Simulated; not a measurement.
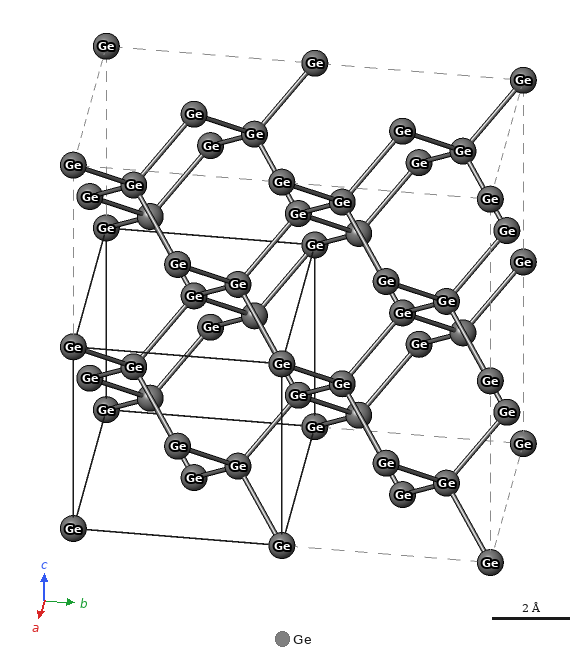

Ball-and-stick representation of a periodic structure, projected from a general direction. The drawing covers 1×2×2 cells, and the solid lines enclose one drawn cell (a repeat of the simulation cell).

Ge, a = 5.80 Å, b = 5.52 Å, c = 5.66 Å, α = 90.00°, β = 90.00°, γ = 90.00°.

Electronic-structure method: DFT PBE, scalar-relativistic, plane waves, PAW. Parameters: a 420 eV plane-wave basis, k-points about 0.14 Å⁻¹ apart, Gaussian smearing of 0.15 eV, no spin polarisation.

Does it come out as a metal, or with a gap?

A semiconductor at this level, with a gap of 0.13 eV on the k-mesh (the true edges may lie between mesh points, so the gap can be somewhat smaller).

Would the cell expand or shrink if it could?

The computed pressure is 3.7 GPa (compressed: it would expand). The stress isn't hydrostatic: its largest component is 5.4 GPa in size.

The cell started as a measured structure from the Crystallography Open Database. The cell was then strained or its atoms displaced on purpose. It was run through an electronic-structure code as a DFT input.

Time and hardware: the PBE single point behind this (2 atoms in its input) took 15 s on one thread of AMD EPYC 7R43 (Zen 3), with a peak memory of 0.58 GiB. Command: `dft run input.yaml --threads 1 --pin off --max-ram 2560MiB --backend cpu --events-out ev --progress --plain --runs-dir out`. The host was shared with other jobs. The program was a development build.
